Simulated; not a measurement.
# TiSi$_{2}$: geometry relaxation (part 2 of 2)

TiSi$_{2}$ (Immm, 3 atoms in the cell); DFT r2SCAN, scalar-relativistic, plane waves, PAW, no spin polarisation; cutoff 500 eV, 18×18×18 k-mesh, Gaussian smearing of 0.1 eV. The structure derives from a Materials Project entry.

Geometry of the input (Å; fractional positions):
```
-1.4729  1.7121  4.2121
1.4729  -1.7121  4.2121
1.4729  1.7121  -4.2121
Ti 0.0000  0.0000  0.0000
Si 0.3299  0.3299  -0.0000
Si 0.6701  0.6701  -0.0000
```

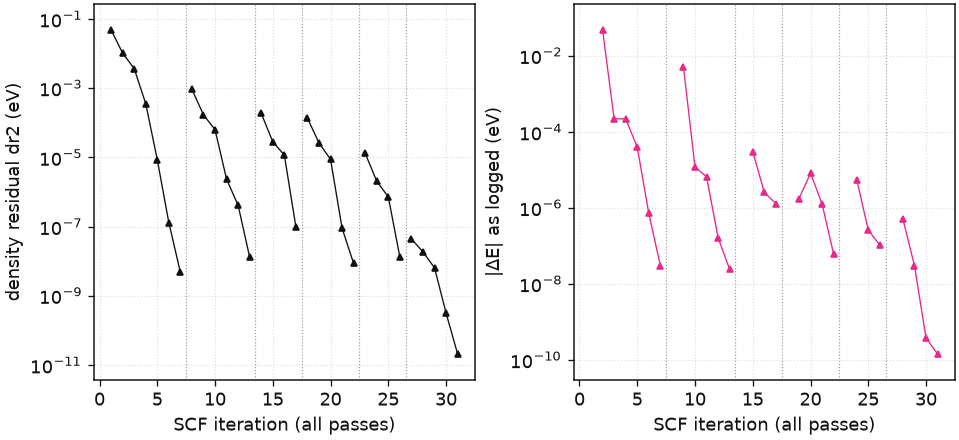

Fig. 1: Convergence of the self-consistent field: density residual dr2 and size of the energy change against the SCF iteration. The dotted lines part the SCF passes of the relaxation: geometry steps, rejected trials and re-solves on a re-selected basis. The 6 passes take 4 to 7 iterations each, 31 in all.

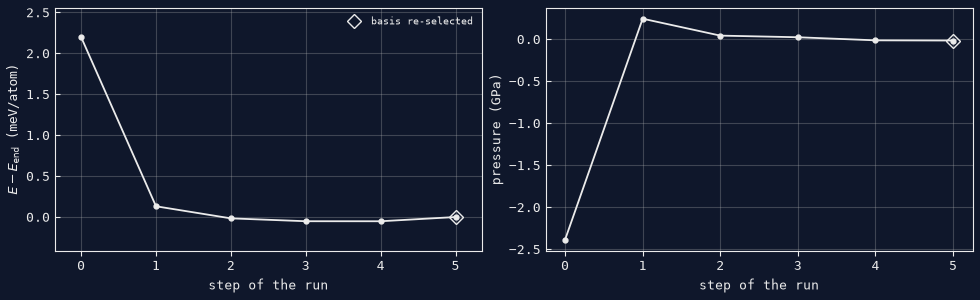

Fig. 2: Progress of the relaxation, step by step (the first geometry is step 0 here and step 1 in the log).

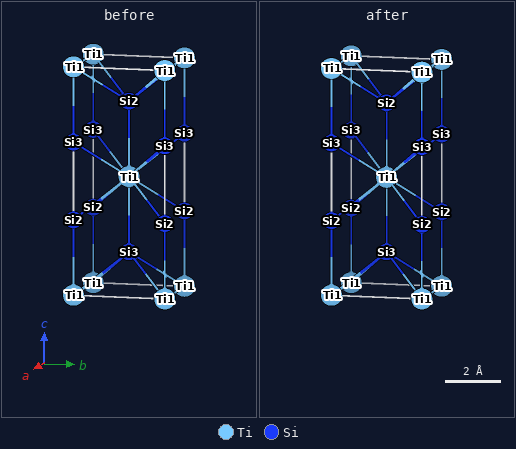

Fig. 3: Before (left) and after (right) the relaxation, at one scale (ball-and-stick view of the cell 2 times as large as that of the calculation, set on its symmetry axes, seen slightly off an axis). The largest moves relative to the cell, 0.009 Å, are those of Si2 and Si3. Ti stays in place. The volume changes by −1.6 %, with a stays at 2.946 Å, b 3.424 → 3.392 Å (−0.9 %), c 8.424 → 8.365 Å (−0.7 %). Among the contacts that change: Ti1–Si2 2.779 → 2.750 Å. The space group stays Immm (No. 71). The energy falls by 2.3 meV per atom in 4 geometry steps. Largest force component: 0.053 eV/Å at the start, 0.0012 eV/Å at the end. Pressure: −2.39 GPa at the start and −0.01 GPa at the end. A last SCF at the same geometry on a re-selected plane-wave basis shifts the energy by +0.1 meV per atom. (Atoms are counted from 1 in the order of the input.)

```
basis re-selected at this cell: Δ(F+E_penalty+E_count) = +1.558e-4 eV, ΔP = -0.002 GPa vs the last step (what re-selecting the basis moved, of the pressure what is left beyond the Pulay correction that the steps carried, after the strain that the cell walked since its last selection, with what the two solves' SCF thresholds leave and, on support functions, any second-order correction that the steps lacked; it is no measure of the basis error at this ecutwfc). This SCF's stress stands 3.06e-2 GPa from its target on what of the cell is left free (relax.cell.stress_tol is 5.00e-2 GPa) and its largest allowed force component is 1.15e-3 eV/Å (relax.f_tol is 5.00e-3 eV/Å): within both
SCF converged after 5 iterations
Free energy (F): -3783.561313 eV
Harris-Foulkes:  -3783.561313 eV  (|F-HF|=1.46e-11)
Internal energy: -3783.554801 eV  (E = F + TS)
E sigma→0 (E₀):  -3783.558057 eV
Entropy (-TS):   -0.006511 eV (-2.170 meV/atom)
Fermi energy:    12.683890 eV
--- Per-component energies (eV) ---
  E_band       = -120.640735
  E_kinetic    = 359.978313
  E_local      = -1009.595249  (includes V_loc(G=0)·N_el)
  E_nonlocal   = 55.272090
  E_hartree    = 441.761367
  E_xc         = -199.546102
  E_vxc        = -238.248863  (∫ρ·V_xc dr)
  E_paw        = -2095.487627  (= ΣΔE_a)
  E_vpaw       = -185.096987  (= ΣTr[D̂ρ^β])
  E_aug_tail   = 0.000096  (compensation charges beyond the density's cutoff)
  E_vtau       = 13.527173  (kinetic-family band-sum trace: ∫τ·v_τ [+ j·A + Jᵃ·Aᵃ] dr)
  E_ewald      = -1335.531367
  E_core_change = -0.406323  (= ΣΔE_core)
  E_smearing   = -0.006511  (= −TS)
  E_closure    = -0.000000  (closes the sum)
  Σ components = -3783.561313   (vs F -3783.561313, Δ=0.00e0)
--- Forces (eV/Å), atoms counted from 1 ---
  atom   1  Ti     0.00000000    -0.00000000     0.00000000
  atom   2  Si     0.00000000    -0.00000000    -0.00115119
  atom   3  Si    -0.00000000     0.00000000     0.00115119
  max |Σ_I F_I| component: 5.55e-17 eV/Å
--- Stress (GPa, compression-positive) ---
       -0.030574      -0.000000       0.000000
       -0.000000       0.011651      -0.000000
        0.000000      -0.000000      -0.025968
  P = ⅓ Tr σ = -0.0150 GPa (-0.150 kbar)
--- Band table (eV; the first three rows and the last of 865) ---
  k-point 0: bands = ["-45.9224", "-21.1981", "-21.1733", "-20.9244", "-0.7919", "7.5614", "8.3570", "10.3895", "11.9815", "13.4340", "14.9520", "15.3379", "16.1092", "16.7814"]
  k-point 1: bands = ["-45.9210", "-21.1965", "-21.1754", "-20.9353", "-0.6927", "7.6443", "8.3241", "10.2663", "11.9675", "13.1358", "14.8741", "15.1182", "16.4300", "16.7536"]
  k-point 2: bands = ["-45.9170", "-21.1916", "-21.1815", "-20.9665", "-0.3972", "7.8759", "8.2166", "9.9802", "11.9309", "12.4723", "14.0829", "15.3578", "16.6762", "16.8051"]
  k-point 864: bands = ["-45.9222", "-21.2108", "-21.1741", "-20.9248", "0.4367", "3.2527", "11.2599", "11.3044", "12.2432", "13.2690", "14.8485", "15.1336", "15.4001", "16.7050"]
--- Relaxed structure (5 steps of the walk, 5 accepted, 1 SCFs on fresh bases) ---
  F+E_penalty+E_count = -3783.56131260 eV   max|allowed force component| = 1.151e-3 eV/Å   (the final SCF, on the basis selected at the relaxed cell)
  cell:  # Å, volume = 41.8018 Å³
    - [-1.4732301114173683, 1.6960728771199303, 4.182345826647197]
    - [1.4732301114173683, -1.6960728771199303, 4.182345826647197]
    - [1.4732301114173683, 1.6960728771199303, -4.182345826647197]
  atoms:
    - { symbol: Ti, position: [3.4320380121838506e-20, 3.4320380121838963e-20, 4.58001119440035e-34] }
    - { symbol: Si, position: [0.32880006392577077, 0.32880006392577077, -1.993681938575319e-34] }
    - { symbol: Si, position: [0.671199936074229, 0.671199936074229, -5.355319731501964e-35] }
```

## Trajectory as extended XYZ (Å, eV, eV/Å), 6 frames, from step=1 to step=6
```
3
Lattice="-1.4729 1.7121 4.2121 1.4729 -1.7121 4.2121 1.4729 1.7121 -4.2121" Properties=species:S:1:pos:R:3:forces:R:3 step=1 energy=-3783.55472 pressure_GPa=-2.39
Ti    0.0000    0.0000    0.0000    0.0000   0.0000   0.0000
Si    0.0000    0.0000    2.7793    0.0000   0.0000  -0.0529
Si    0.0000    0.0000    5.6448    0.0000   0.0000   0.0529
3
Lattice="-1.4714 1.6991 4.1737 1.4714 -1.6991 4.1737 1.4714 1.6991 -4.1737" Properties=species:S:1:pos:R:3:forces:R:3 step=2 energy=-3783.56092 pressure_GPa=0.24
Ti    0.0000    0.0000    0.0000    0.0000   0.0000   0.0000
Si    0.0000    0.0000    2.7524    0.0000   0.0000  -0.0602
Si    0.0000    0.0000    5.5949    0.0000   0.0000   0.0602
3
Lattice="-1.4713 1.6981 4.1808 1.4713 -1.6981 4.1808 1.4713 1.6981 -4.1808" Properties=species:S:1:pos:R:3:forces:R:3 step=3 energy=-3783.56136 pressure_GPa=0.04
Ti    0.0000    0.0000    0.0000    0.0000   0.0000   0.0000
Si    0.0000    0.0000    2.7528    0.0000   0.0000  -0.0262
Si    0.0000    0.0000    5.6088    0.0000   0.0000   0.0262
3
Lattice="-1.4722 1.6968 4.1822 1.4722 -1.6968 4.1822 1.4722 1.6968 -4.1822" Properties=species:S:1:pos:R:3:forces:R:3 step=4 energy=-3783.56147 pressure_GPa=0.02
Ti    0.0000    0.0000    0.0000    0.0000   0.0000   0.0000
Si    0.0000    0.0000    2.7504    0.0000   0.0000  -0.0004
Si    0.0000    0.0000    5.6139    0.0000   0.0000   0.0004
3
Lattice="-1.4732 1.6961 4.1823 1.4732 -1.6961 4.1823 1.4732 1.6961 -4.1823" Properties=species:S:1:pos:R:3:forces:R:3 step=5 energy=-3783.56147 pressure_GPa=-0.01
Ti    0.0000    0.0000    0.0000    0.0000   0.0000   0.0000
Si    0.0000    0.0000    2.7503    0.0000   0.0000  -0.0012
Si    0.0000    0.0000    5.6144    0.0000   0.0000   0.0012
3
Lattice="-1.4732 1.6961 4.1823 1.4732 -1.6961 4.1823 1.4732 1.6961 -4.1823" Properties=species:S:1:pos:R:3:forces:R:3 step=6 energy=-3783.56131 pressure_GPa=-0.01
Ti    0.0000    0.0000    0.0000    0.0000   0.0000   0.0000
Si    0.0000    0.0000    2.7503    0.0000   0.0000  -0.0012
Si    0.0000    0.0000    5.6144    0.0000   0.0000   0.0012
```

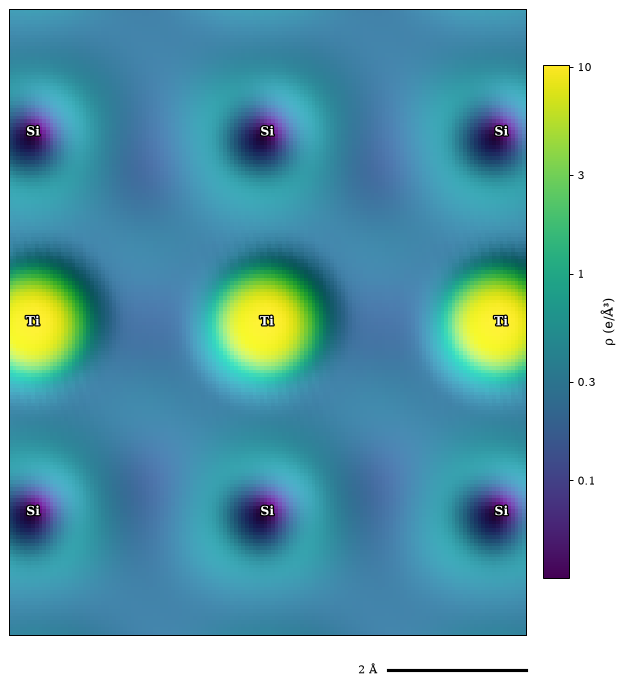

Fig. 4: Valence charge density (pseudo) on the (100) plane of the conventional cell. Ti–Si (2.75 Å): ρ is about 0.28 e/Å³ halfway. Away from the nuclei the density in this plane falls to 0.16 e/Å³ at its lowest. In a PAW calculation such maps are meaningful between the atoms, not at the nuclei.

Time and hardware: a run of the r2SCAN cell relaxation behind this (3 atoms in its input) took 5.1 min of wall time on one thread of Intel Xeon Platinum 8488C (Sapphire Rapids), with a peak memory of 1.2 GiB. Command: `dft run input.yaml --threads 1 --pin off --max-ram 2560MiB --backend cpu --events-out ev --progress --plain --runs-dir out`. The host was shared with other jobs. The program was a development build.
